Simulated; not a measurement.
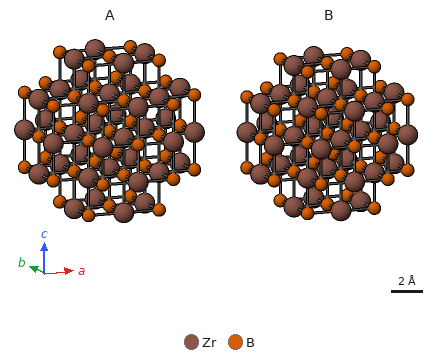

Two geometries of solid ZrB (built on the database_225 type) (coarse preliminary run), drawn at one scale. One is the start of a relaxation, the other its converged end. The picture is a ball-and-stick view of the conventional cell (4 times the calculation's cell), seen slightly off an axis. Lengths and directions refer to the drawn axes.

The calculation used an electronic-structure code, DFT r2SCAN, scalar-relativistic, plane waves, PAW. (plane-wave cutoff 500 eV; k-point mesh 6 × 6 × 6; occupations gaussian; smearing width 0.1 eV; no spin polarisation; cell and atoms relaxed; force threshold 0.04 eV/Å; at most 70 steps)

Which of the two is the end point?

Answer. Structure A is the relaxed one. Case: structure reported for this formula (Fm-3m, No. 225). Over 3 accepted moves (4 points after the start) the energy falls by 227 meV per atom. All forces vanish by symmetry, so only the cell relaxes. The pressure goes from 36.77 to 0.07 GPa. The SCF was repeated once at an unchanged geometry on a basis and grid sized afresh for the cell, which shifted the energy by 1.4 meV per atom at most. No atom moves by more than 0.005 Å relative to the cell. Cell: a = b = c 4.650 → 4.913 Å (+5.7 %). Volume +18.0 %. Among the contacts that change: Zr–Zr 3.288 → 3.474 Å, B–Zr 2.325 → 2.457 Å. The space group stays Fm-3m (No. 225).

Cost: the r2SCAN cell relaxation behind this (2 atoms in its input) needed 15 s on one thread (processor not recorded). The command was `dft run input.yaml --threads 1 --pin off --max-ram 2560MiB --backend cpu --events-out ev --progress --plain --runs-dir out`. The program was a development build.
